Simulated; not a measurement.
Consider TiAl.

```
Ti Al
1.0
     0.00000   -5.64328    4.07827
    -5.64328    0.00000   -4.07827
     5.64328    0.00000   -4.07827
Ti Al
8 8
Direct
  0.25000 0.00000 0.75000
  0.75000 0.25000 0.00000
  0.25000 0.25000 0.50000
  0.25000 0.75000 0.00000
  0.75000 0.00000 0.25000
  0.75000 0.50000 0.75000
  0.25000 0.50000 0.25000
  0.75000 0.75000 0.50000
  0.00000 0.00000 0.00000
  0.50000 0.25000 0.25000
  0.00000 0.25000 0.75000
  0.00000 0.75000 0.25000
  0.50000 0.00000 0.50000
  0.50000 0.50000 0.00000
  0.00000 0.50000 0.50000
  0.50000 0.75000 0.75000
```

Space group P4/mmm; a structure from a database of computed crystals, not necessarily the ambient phase; computed without spin polarisation.

Level of theory: DFT PBE, scalar-relativistic, plane waves, PAW.

Predict the valence pseudo-density and electron localisation function between the atoms.

Answer. Ti–Al (2.85 Å): ρ at the midpoint is about 0.2 e/Å³; the ELF is about 0.35 at the midpoint.

Does the calculation make it a metal, or give it a gap?

Answer. It has no gap at the Fermi level in this calculation.

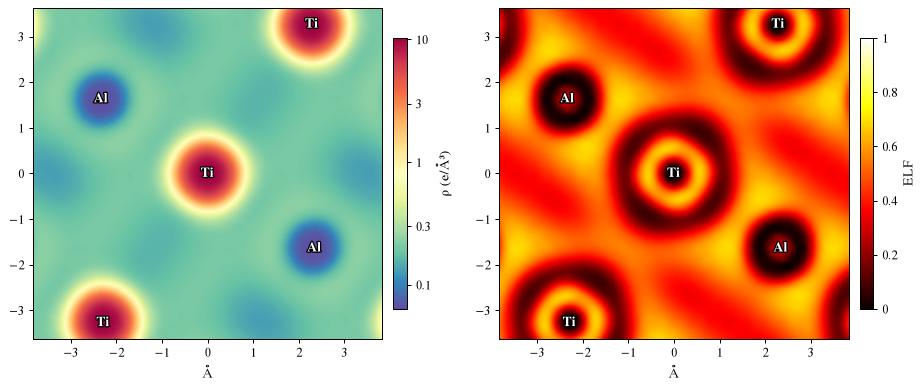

Computed valence pseudo-density and electron localisation function on the (001) plane of the calculation cell, in this order. 

Core electrons are frozen (PAW), and the valence fields are smoothed inside the atomic spheres.

Timing: a run of the PBE single point behind this (16 atoms in its input) needed 24 s of wall time on 4 threads of Intel Xeon at 2.7 GHz, with a peak memory of 1.2 GiB. Command: `dft run input.yaml --threads 4 --pin off --max-ram 10240MiB --backend cpu --events-out ev --progress --plain --runs-dir out`. The host was shared with other jobs. The program was a development build.
